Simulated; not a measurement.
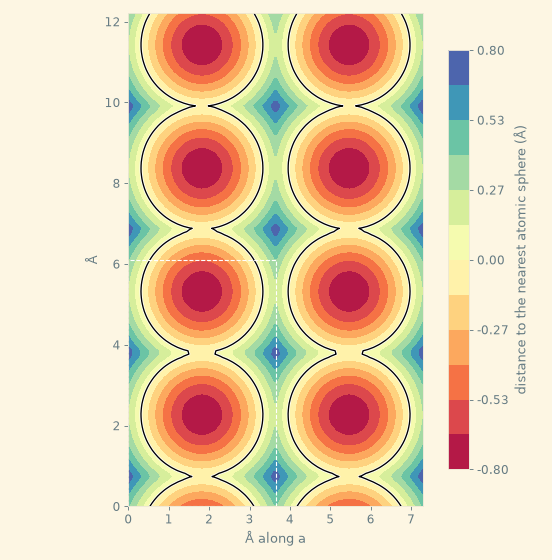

Map of the distance to the nearest atomic sphere in ZnSe (P6_3mc, No. 186), computed on the section y = 0.000 (parallel to a and c; the dashed line is one cell). The black line marks the spheres' surfaces; positive values are empty space; unlabelled circles belong to atoms above or below the section.

Atoms are hard spheres with Shannon crystal radii (six-coordinate where tabulated): Zn 0.88 Å, Se 1.84 Å.

The cell is taken from coordinates from a relaxation at a target pressure of 30 GPa with the program, DFT r2SCAN, scalar-relativistic, plane waves, PAW.

```xyz
4
Lattice="3.6425 0.0000 0.0000 -1.8213 3.1545 0.0000 0.0000 0.0000 6.1040" Properties=species:S:1:pos:R:3 pbc="T T T"
Zn    0.0000    2.1030    0.0221
Zn    1.8213    1.0515    3.0741
Se    0.0000    2.1030    2.2669
Se    1.8213    1.0515    5.3189
```

Where is the largest hole in this section, and how large is it?

Answer. At 0.000, 0.000, 0.621 (fractional), where the distance reaches 0.76 Å; it is enclosed by 6 Se in an octahedral arrangement. It is the largest hole of the crystal.

How much of the crystal lies outside the spheres?

Answer. About 22 % of the cell's volume, and 36 % of this section's area.

What can pass through?

Answer. The largest sphere that fits anywhere has a diameter of 1.52 Å; the largest that can travel through the crystal, about 0.5 Å.

Time and hardware: the run behind this (4 atoms in its input) took 1.9 min of wall time on one thread of Intel Xeon 6975P-C (Granite Rapids), with a peak memory of 0.59 GiB. Command: `dft run input.yaml --threads 1 --pin off --max-ram 2560MiB --backend cpu --events-out ev --progress --plain --runs-dir out`. The host was shared, so the time is rough. The program was a development build.
